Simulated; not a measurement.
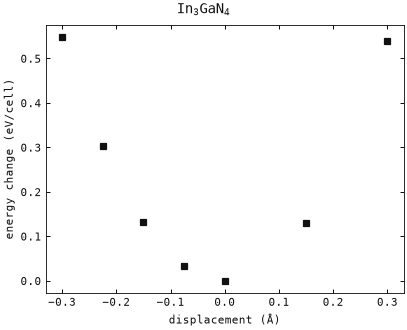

Plotted: energy change against displacement for In₃GaN₄, space group P3m1 (No. 156).

Starting cell:
```
CELL_PARAMETERS angstrom
3.44675 0.00000 0.00000
-1.72337 2.98497 0.00000
0.00000 0.00000 11.23484
ATOMIC_POSITIONS crystal
In 0.00000 0.00000 0.74934
In 0.33333 0.66667 0.00865
In 0.33333 0.66667 0.48983
Ga 0.00000 0.00000 0.24688
N 0.00000 0.00000 0.07510
N 0.00000 0.00000 0.55781
N 0.33333 0.66667 0.29610
N 0.33333 0.66667 0.81709
```

Method: one atom of a crystal moved along a line, all else fixed, by plane-wave density functional theory with PAW datasets, free energies less that of the undisturbed cell; scalar-relativistic. Level: PBEsol, no spin polarisation.

wave cutoff 420 eV; k mesh 12×12×4; occupations Gaussian; smearing width 0.15 eV; k shift (0, 0, 0) (mesh steps); start relaxed; moved atom 7; direction (0, −0.6254, −0.7803) (Cartesian unit vector).

The points at displacement 0.0750 Å, 0.2250 Å and 0.2625 Å are left out of the plot. What values does the calculation give there?

| displacement (Å) | energy change (eV/cell) |
| --- | --- |
| 0.0750 | 0.0324 |
| 0.2250 | 0.2976 |
| 0.2625 | 0.4086 |

Run times: 10 of the runs behind this (PBEsol single point; inputs of 8 atoms) took 23 to 45 s of wall time each (median 32 s), on 2 threads of Arm Neoverse V1 or Arm Neoverse V2. Launch command: `dft run input.yaml --threads 2 --pin off --max-ram 5120MiB --backend cpu --events-out ev --progress --plain --runs-dir out`. The hosts were shared, so the times are rough. The program was a development build.
